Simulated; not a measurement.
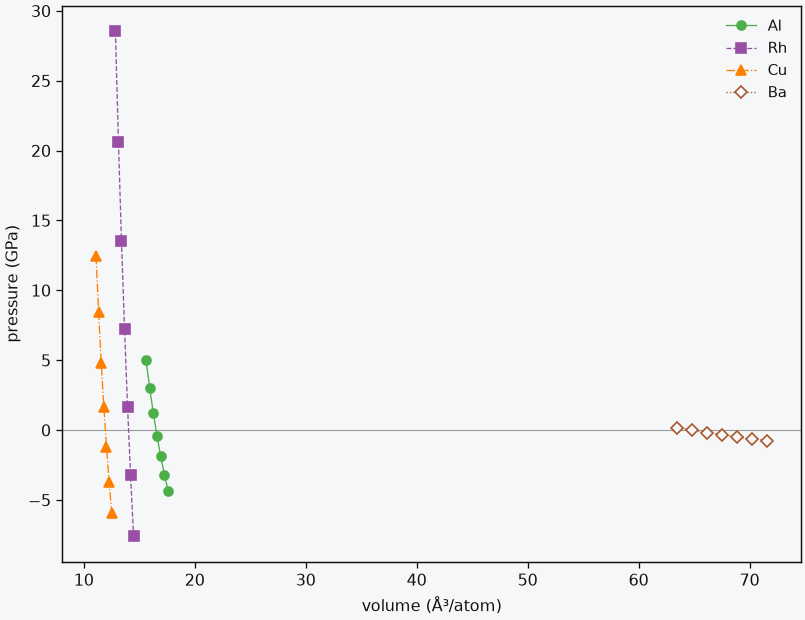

Plotted: pressure against volume, with one curve for each element, for Al, Ba, Cu and Rh (all in space group Fm-3m (No. 225)).

Computed with an electronic-structure code: all-electron LAPW DFT, no spin polarisation; energies at scaled volumes of the given cell, shape and fractions fixed, counted from the fit's minimum, third-order Birch-Murnaghan fit. Level: PBE.

occupations Fermi–Dirac; smearing width 0.05 eV; potentials all electron LAPW, scalar relativistic.

Settings that differ: Al: k mesh 11×11×11; Rh: k mesh 12×12×12; Cu: k mesh 13×13×13; Ba: k mesh 7×7×7.

Tabulate the plotted points.

Al:
```
volume (Å³/atom)  pressure (GPa)
           15.61            5.03
           15.94            3.01
           16.27            1.20
           16.60           -0.43
           16.93           -1.89
           17.27           -3.19
           17.60           -4.35
```

Rh:
```
volume (Å³/atom)  pressure (GPa)
           12.85           28.53
           13.12           20.58
           13.40           13.51
           13.67            7.24
           13.94            1.68
           14.22           -3.25
           14.49           -7.61
```

Cu:
```
volume (Å³/atom)  pressure (GPa)
           11.10           12.46
           11.34            8.42
           11.57            4.83
           11.81            1.64
           12.05           -1.19
           12.28           -3.70
           12.52           -5.92
```

Ba:
```
volume (Å³/atom)  pressure (GPa)
           63.51            0.18
           64.86            0.00
           66.21           -0.18
           67.56           -0.34
           68.91           -0.49
           70.27           -0.63
           71.62           -0.76
```

Timing: 4 timed runs behind this (PBE equation of state) took 11 to 33 s of wall time each, on one thread of various Arm Neoverse and Intel Xeon processors. The hosts were shared, and the program was a development build.
